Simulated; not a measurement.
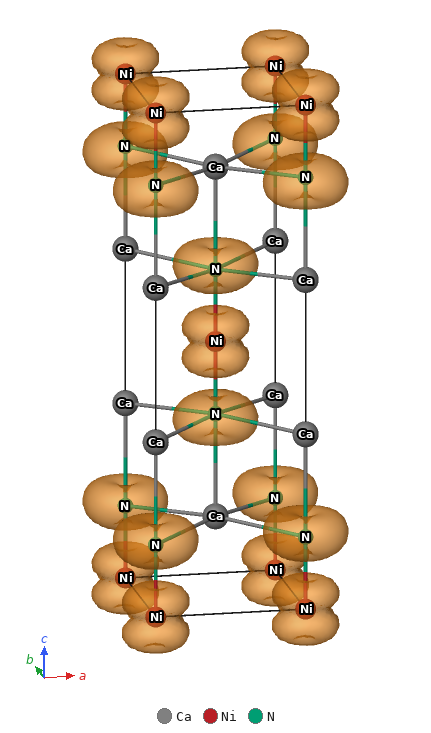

The picture shows: Ca$_{2}$NiN$_{2}$. Isosurface of the spin density at +0.04 e/Å³ (orange), seen slightly off an axis. Sticks mark near contacts.

Space group I4/mmm; not relaxed (largest force 0.4 eV/Å); spin-polarised.

Computed with DFT PBE, scalar-relativistic, plane waves, PAW.

Question: Describe the spin distribution.

Answer: The largest spin moments sit on Ni: +1.0 μB (×2) in one cell of 10 atoms, with smaller moments on other sites: N (up to +0.25 μB): parallel moments (a ferromagnetic arrangement) in this solution. The cell of the calculation (5 atoms) carries 1.9 μB of net spin moment.

Run time: the PBE single point behind this (5 atoms in its input) took 92 s on one thread of Intel Xeon Platinum 8581C (Emerald Rapids), with a peak memory of 1 GiB. The host was shared, so the time is rough. The program was a development build.
